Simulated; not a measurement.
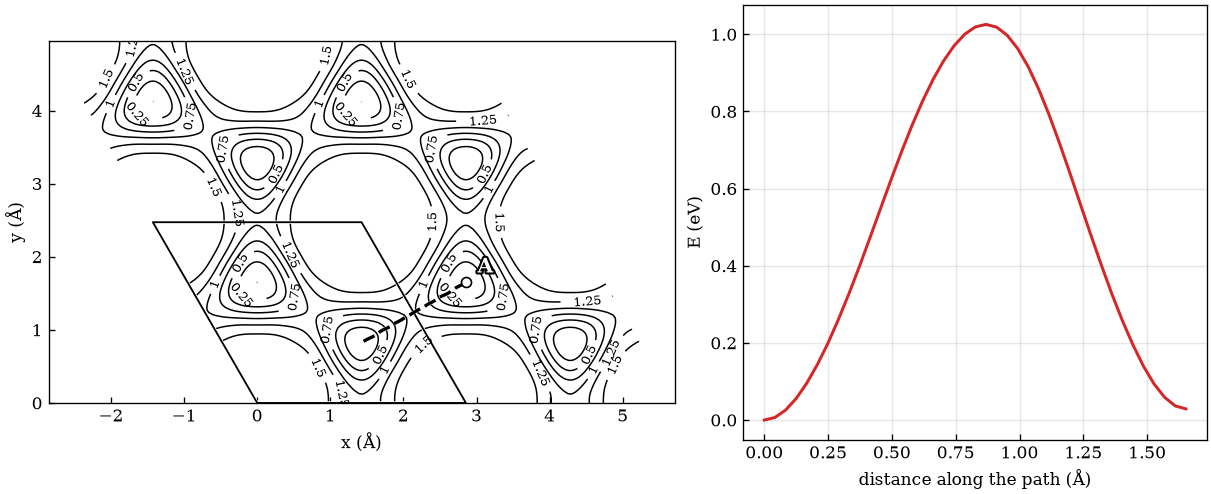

O on a W(111) slab cut from the Fm-3m phase, its upper half relaxed before the scan (3 atoms of substrate and one adsorbate in a 1 × 1 cell). O is moved over the surface cell; relaxed at each place: the height of the adsorbate's atoms; substrate rigid; the origin of the map has the adsorbate above W3. Places are given modulo a cell vector. The map is drawn in real space over the plane of the surface. Grid: 6 × 6 points; 10 points were computed and 26 follow by symmetry. All energies are given in eV relative to the lowest grid point. With one adsorbate in each 1 × 1 cell, its nearest image is 2.9 Å away, so neighbouring adsorbates interact. The runs have no spin polarisation; a magnetic state may lie lower. Computed with DFT PBE, scalar-relativistic, plane waves, PAW. Settings: cutoff 420 eV, k-mesh 9×9×1, gaussian smearing 0.1 eV, no spin polarisation.

Drawn: contour lines labelled in eV, a line along the lowest path, the outline of one cell of the 2 × 2 shown, the energy along the path at the right, the start A. Between grid points the surface is interpolated.

### Describe the path and its barrier.

The easiest path leads from the well at a threefold hollow over a second-layer W atom, (2/6, 4/6) of the cell vectors to the well at a threefold hollow over a third-layer W atom, (4/6, 2/6) of the cell vectors, about 0.029 eV higher. Its highest point lies about 1 eV above the bottom of the first well on the interpolated surface, at a bridge site between two W atoms, (0/6, 3/6) of the cell vectors. This is the barrier on the constrained surface; relaxing the other coordinates would change it.

PAW datasets: the set soft_1.

The run behind this (4 atoms in its input) took 17 min (wall time) on one thread of AMD EPYC 7571. Launch command: `dft run input.yaml --threads 1 --pin off --max-ram 3072MiB --backend cpu --events-out ev --progress --plain --runs-dir out`. The host was shared, so the time is rough. The program was a development build.
